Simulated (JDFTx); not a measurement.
**Geometry relaxation, with input and output: Zr (part 1 of 2)**

System: Zr (Im-3m, 1 atom in the cell).
Method: Kohn-Sham DFT of a periodic cell, PBE, SG15-PBE-1.2, no spin polarisation (JDFTx 1.7.0 (patched build)).

The structure derives from an entry of the Crystallography Open Database.

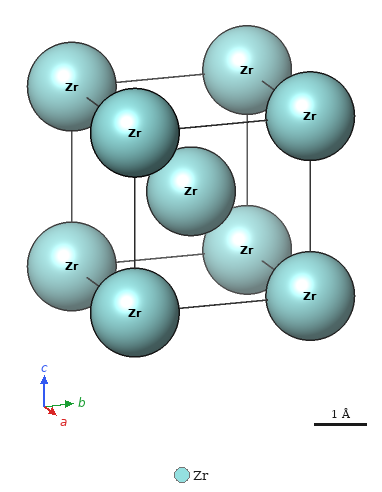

The input geometry (spheres-only view of the cell 2 times as large as that of the calculation, set on its symmetry axes, seen slightly off an axis).

Summary:

| quantity | value |
| --- | --- |
| outcome | converged |
| space group (tolerance 0.01 Å) | Im-3m (229) |
| electrons treated | 12 |
| free energy | −1290.8331 eV |
| Fermi energy | 14.139 eV |
| gap on the k-point mesh | none (metallic) |
| pressure | −0.01 GPa |
| final volume | 22.74 Å³ |
| largest force (length of the vector) at the end | under 0.001 eV/Å |
| final cell | a = 3.091 Å, b = 3.091 Å, c = 3.091 Å, α = 109.47°, β = 109.47°, γ = 109.47° |
| hardware | 1 thread of Arm Neoverse V1, 24 GiB of memory available, shared host |

The input:
```
lattice \
   -3.4204042856     3.4204042856     3.4204042856 \
    3.4204042856    -3.4204042856     3.4204042856 \
    3.4204042856     3.4204042856    -3.4204042856
coords-type Lattice
ion Zr     0.0000000000     0.0000000000     0.0000000000 1

ion-species pseudo/Zr.upf
elec-cutoff 40
elec-ex-corr gga-PBE
kpoint-folding 10 10 10
elec-smearing Fermi 0.0018374661
elec-n-bands 11
electronic-SCF nIterations 100 energyDiffThreshold 1e-09
electronic-minimize nIterations 30 energyDiffThreshold 1e-7
forces-output-coords Cartesian
lattice-minimize nIterations 40 energyDiffThreshold 1e-6

dump-name run.$VAR
dump End Ecomponents EigStats BandEigs Kpoints Forces Stress ElecDensity KEdensity
```

Launch command:
```bash
jdftx -c 1 -i Zr.in -o Zr.out
```

The program's output:
```
*************** JDFTx 1.7.0 (patched build) ***************

Input parsed successfully to the following command list (including defaults):
[... the input with its defaults ...]

---------- Setting up symmetries ----------

Found 48 point-group symmetries of the bravais lattice
Found 48 space-group symmetries with basis
Applied RMS atom displacement 0 bohrs to make symmetries exact.

---------- Initializing the Grid ----------
R =
[      -3.4204       3.4204       3.4204  ]
[       3.4204      -3.4204       3.4204  ]
[       3.4204       3.4204      -3.4204  ]
unit cell volume = 160.064
G =
[ -2.00397e-17   0.918486   0.918486  ]
[   0.918486 -2.00397e-17   0.918486  ]
[   0.918486   0.918486 -2.00397e-17  ]
Minimum fftbox size, Smin = [  36  36  36  ]
Chosen fftbox size, S = [  36  36  36  ]

---------- Exchange Correlation functional ----------
Initalized PBE GGA exchange.
Initalized PBE GGA correlation.

---------- Setting up pseudopotentials ----------
Width of ionic core gaussian charges (only for fluid interactions / plotting) set to 0

Reading pseudopotential file 'pseudo/Zr.upf':
  'Zr' pseudopotential, 'PBE' functional
  Generated using ONCVPSP code by D. R. Hamann
  12 valence electrons, 0 orbitals, 6 projectors, 602 radial grid points, with lMax = 2
  Core radius for overlap checks: 2.10 bohrs.

Initialized 1 species with 1 total atoms.

Folded 1 k-points by 10x10x10 to 1000 k-points.

---------- Setting up k-points, bands, fillings ----------
Reduced to 47 k-points under symmetry.
Computing the number of bands and number of electrons
Calculating initial fillings.
nElectrons:  12.000000   nBands: 11   nStates: 47

----- Setting up reduced wavefunction bases (one per k-point) -----
average nbasis = 1934.577 , ideal nbasis = 1934.088

---------- Setting up ewald sum ----------
Optimum gaussian width for ewald sums = 2.135627 bohr.
Real space sum over 2197 unit cells with max indices [  6  6  6  ]
Reciprocal space sum over 2197 terms with max indices [  6  6  6  ]

---------- Allocating electronic variables ----------
Initializing wave functions:  (No orbitals for LCAO)  bandwidth-limited random numbers

--------- Lattice Minimization ---------

Setting the auxilliary hamiltonian equal to the subspace hamiltonian.

-------- Electronic minimization -----------
Will mix electronic density at each iteration.
	FillingsUpdate:  mu: +0.889221155  nElectrons: 12.000000
	FillingsUpdate:  mu: -0.252198870  nElectrons: 12.000000
SCF: Cycle:  0   F: -44.596204445435276   dF: -1.114e+01   |Residual|: 2.162e+00   |deigs|: 1.395e+00
	FillingsUpdate:  mu: +0.117076458  nElectrons: 12.000000
SCF: Cycle:  1   F: -45.386179749912763   dF: -7.900e-01   |Residual|: 1.358e+00   |deigs|: 5.253e-01
	FillingsUpdate:  mu: +0.604133763  nElectrons: 12.000000
SCF: Cycle:  2   F: -46.468901966928698   dF: -1.083e+00   |Residual|: 1.075e+00   |deigs|: 8.933e-01
	FillingsUpdate:  mu: +0.518901552  nElectrons: 12.000000
SCF: Cycle:  3   F: -47.378761811371270   dF: -9.099e-01   |Residual|: 2.646e-01   |deigs|: 2.743e-01
	FillingsUpdate:  mu: +0.498369011  nElectrons: 12.000000
SCF: Cycle:  4   F: -47.434546951329189   dF: -5.579e-02   |Residual|: 7.515e-02   |deigs|: 5.927e-02
	FillingsUpdate:  mu: +0.487767301  nElectrons: 12.000000
SCF: Cycle:  5   F: -47.434330065416574   dF: +2.169e-04   |Residual|: 6.362e-02   |deigs|: 2.976e-02
	FillingsUpdate:  mu: +0.492672936  nElectrons: 12.000000
SCF: Cycle:  6   F: -47.436606619366145   dF: -2.277e-03   |Residual|: 1.506e-02   |deigs|: 1.287e-02
	FillingsUpdate:  mu: +0.492705867  nElectrons: 12.000000
SCF: Cycle:  7   F: -47.436633335281989   dF: -2.672e-05   |Residual|: 1.458e-02   |deigs|: 1.061e-04
	FillingsUpdate:  mu: +0.493278076  nElectrons: 12.000000
SCF: Cycle:  8   F: -47.436738017698694   dF: -1.047e-04   |Residual|: 1.076e-02   |deigs|: 1.396e-03
	FillingsUpdate:  mu: +0.494696833  nElectrons: 12.000000
SCF: Cycle:  9   F: -47.436855533572327   dF: -1.175e-04   |Residual|: 1.616e-03   |deigs|: 3.565e-03
	FillingsUpdate:  mu: +0.494712539  nElectrons: 12.000000
SCF: Cycle: 10   F: -47.436856263625096   dF: -7.301e-07   |Residual|: 1.247e-03   |deigs|: 5.194e-05
	FillingsUpdate:  mu: +0.494626455  nElectrons: 12.000000
SCF: Cycle: 11   F: -47.436855945281678   dF: +3.183e-07   |Residual|: 1.072e-03   |deigs|: 1.804e-04
	FillingsUpdate:  mu: +0.494636039  nElectrons: 12.000000
SCF: Cycle: 12   F: -47.436856046914492   dF: -1.016e-07   |Residual|: 9.757e-04   |deigs|: 3.131e-05
	FillingsUpdate:  mu: +0.494645135  nElectrons: 12.000000
SCF: Cycle: 13   F: -47.436856182175013   dF: -1.353e-07   |Residual|: 8.259e-04   |deigs|: 3.335e-05
	FillingsUpdate:  mu: +0.494660455  nElectrons: 12.000000
SCF: Cycle: 14   F: -47.436856341100992   dF: -1.589e-07   |Residual|: 6.618e-04   |deigs|: 4.674e-05
	FillingsUpdate:  mu: +0.494668621  nElectrons: 12.000000
SCF: Cycle: 15   F: -47.436856418602865   dF: -7.750e-08   |Residual|: 5.532e-04   |deigs|: 2.845e-05
	FillingsUpdate:  mu: +0.494718645  nElectrons: 12.000000
SCF: Cycle: 16   F: -47.436856612413585   dF: -1.938e-07   |Residual|: 1.953e-05   |deigs|: 1.474e-04
	FillingsUpdate:  mu: +0.494717912  nElectrons: 12.000000
SCF: Cycle: 17   F: -47.436856616059238   dF: -3.646e-09   |Residual|: 1.650e-05   |deigs|: 1.430e-05
	FillingsUpdate:  mu: +0.494718355  nElectrons: 12.000000
SCF: Cycle: 18   F: -47.436856616861022   dF: -8.018e-10   |Residual|: 8.097e-06   |deigs|: 1.364e-05
	FillingsUpdate:  mu: +0.494717999  nElectrons: 12.000000
SCF: Cycle: 19   F: -47.436856617022578   dF: -1.616e-10   |Residual|: 6.561e-06   |deigs|: 8.835e-05
SCF: Converged (|Delta E|<1.000000e-09 for 2 iters).

Setting wave functions to eigenvectors of Hamiltonian
# Lattice vectors:
R =
[      -3.4204       3.4204       3.4204  ]
[       3.4204      -3.4204       3.4204  ]
[       3.4204       3.4204      -3.4204  ]
unit cell volume = 160.064

# Strain tensor in Cartesian coordinates:
[            0            0            0  ]
[            0            0            0  ]
[            0            0            0  ]

# Stress tensor in Cartesian coordinates [Eh/a0^3]:
[   0.00011314            0            0  ]
[            0   0.00011314            0  ]
[            0            0   0.00011314  ]

# Ionic positions in lattice coordinates:
ion Zr   0.000000000000000   0.000000000000000   0.000000000000000 1

# Forces in Cartesian coordinates:
force Zr  -0.000000000000000  -0.000000000000000   0.000000000000000 1

# Energy components:
   Eewald =      -38.3031926178660385
       EH =        7.2289286940938169
     Eloc =      -30.7471695954994253
      Enl =        6.3235567851806502
      Exc =       -5.8987251947559791
       KE =       13.9603423296909384
-------------------------------------
     Etot =      -47.4362595991560383
       TS =        0.0005970178665362
-------------------------------------
        F =      -47.4368566170225776

LatticeMinimize: Iter:   0  F: -47.436856617022578  |grad|_K:  5.777e-03

-------- Electronic minimization -----------
Will mix electronic density at each iteration.
	FillingsUpdate:  mu: +0.494717999  nElectrons: 12.000000
	FillingsUpdate:  mu: +0.496134935  nElectrons: 12.000000
SCF: Cycle:  0   F: -47.436880611348208   dF: -1.381e-05   |Residual|: 3.521e-03   |deigs|: 3.875e-05
	FillingsUpdate:  mu: +0.495895485  nElectrons: 12.000000
SCF: Cycle:  1   F: -47.436888009646644   dF: -7.398e-06   |Residual|: 1.406e-03   |deigs|: 6.871e-04
	FillingsUpdate:  mu: +0.495775113  nElectrons: 12.000000
SCF: Cycle:  2   F: -47.436889228519355   dF: -1.219e-06   |Residual|: 1.678e-04   |deigs|: 3.713e-04
	FillingsUpdate:  mu: +0.495803881  nElectrons: 12.000000
SCF: Cycle:  3   F: -47.436889281142079   dF: -5.262e-08   |Residual|: 6.650e-05   |deigs|: 7.448e-05
	FillingsUpdate:  mu: +0.495802645  nElectrons: 12.000000
SCF: Cycle:  4   F: -47.436889284380790   dF: -3.239e-09   |Residual|: 3.534e-05   |deigs|: 2.027e-05
	FillingsUpdate:  mu: +0.495801321  nElectrons: 12.000000
SCF: Cycle:  5   F: -47.436889285039342   dF: -6.586e-10   |Residual|: 2.438e-05   |deigs|: 1.997e-05
	FillingsUpdate:  mu: +0.495800131  nElectrons: 12.000000
SCF: Cycle:  6   F: -47.436889285280436   dF: -2.411e-10   |Residual|: 9.931e-06   |deigs|: 3.999e-04
SCF: Converged (|Delta E|<1.000000e-09 for 2 iters).

Setting wave functions to eigenvectors of Hamiltonian
LatticeMinimize: 	Wolfe criterion not satisfied: alpha: 1  (E-E0)/|gdotd0|: -0.978845  gdotd/gdotd0: 0.958828 (taking cubic step)

-------- Electronic minimization -----------
Will mix electronic density at each iteration.
	FillingsUpdate:  mu: +0.495800131  nElectrons: 12.000000
	FillingsUpdate:  mu: +0.498639006  nElectrons: 12.000000
SCF: Cycle:  0   F: -47.436917004085672   dF: -5.673e-05   |Residual|: 7.056e-03   |deigs|: 2.273e-04
	FillingsUpdate:  mu: +0.498164262  nElectrons: 12.000000
SCF: Cycle:  1   F: -47.436945374735821   dF: -2.837e-05   |Residual|: 2.810e-03   |deigs|: 1.365e-03
	FillingsUpdate:  mu: +0.497922512  nElectrons: 12.000000
SCF: Cycle:  2   F: -47.436950141415743   dF: -4.767e-06   |Residual|: 3.201e-04   |deigs|: 7.422e-04
	FillingsUpdate:  mu: +0.497977618  nElectrons: 12.000000
SCF: Cycle:  3   F: -47.436950331809086   dF: -1.904e-07   |Residual|: 1.297e-04   |deigs|: 1.420e-04
	FillingsUpdate:  mu: +0.497974729  nElectrons: 12.000000
SCF: Cycle:  4   F: -47.436950343260065   dF: -1.145e-08   |Residual|: 7.354e-05   |deigs|: 2.991e-05
	FillingsUpdate:  mu: +0.497972184  nElectrons: 12.000000
SCF: Cycle:  5   F: -47.436950345488050   dF: -2.228e-09   |Residual|: 5.397e-05   |deigs|: 2.757e-05
	FillingsUpdate:  mu: +0.497968653  nElectrons: 12.000000
SCF: Cycle:  6   F: -47.436950346644892   dF: -1.157e-09   |Residual|: 2.264e-05   |deigs|: 3.020e-05
	FillingsUpdate:  mu: +0.497970783  nElectrons: 12.000000
SCF: Cycle:  7   F: -47.436950346909228   dF: -2.643e-10   |Residual|: 2.909e-06   |deigs|: 3.355e-05
	FillingsUpdate:  mu: +0.497968574  nElectrons: 12.000000
SCF: Cycle:  8   F: -47.436950346789395   dF: +1.198e-10   |Residual|: 2.576e-05   |deigs|: 3.693e-05
	FillingsUpdate:  mu: +0.497970458  nElectrons: 12.000000
SCF: Cycle:  9   F: -47.436950346958369   dF: -1.690e-10   |Residual|: 2.886e-06   |deigs|: 3.852e-05
	FillingsUpdate:  mu: +0.497970804  nElectrons: 12.000000
SCF: Cycle: 10   F: -47.436950346972822   dF: -1.445e-11   |Residual|: 1.735e-06   |deigs|: 3.069e-05
SCF: Converged (|Delta E|<1.000000e-09 for 2 iters).

Setting wave functions to eigenvectors of Hamiltonian
# Lattice vectors:
R =
[      -3.4141       3.4141       3.4141  ]
[       3.4141      -3.4141       3.4141  ]
[       3.4141       3.4141      -3.4141  ]
unit cell volume = 159.181

# Strain tensor in Cartesian coordinates:
[  -0.00184215            0            0  ]
[            0  -0.00184215            0  ]
[            0            0  -0.00184215  ]

# Stress tensor in Cartesian coordinates [Eh/a0^3]:
[  9.91122e-05            0            0  ]
[            0  9.91122e-05            0  ]
[            0            0  9.91122e-05  ]

# Ionic positions in lattice coordinates:
ion Zr   0.000000000000000   0.000000000000000   0.000000000000000 1

# Forces in Cartesian coordinates:
force Zr  -0.000000000000000  -0.000000000000000   0.000000000000000 1

# Energy components:
   Eewald =      -38.3738830190935332
       EH =        7.2009736961301805
     Eloc =      -30.6528184166318667
      Enl =        6.3235677112476223
      Exc =       -5.9011635985714266
       KE =       13.9669672645022018
-------------------------------------
     Etot =      -47.4363563624168307
       TS =        0.0005939845559881
```
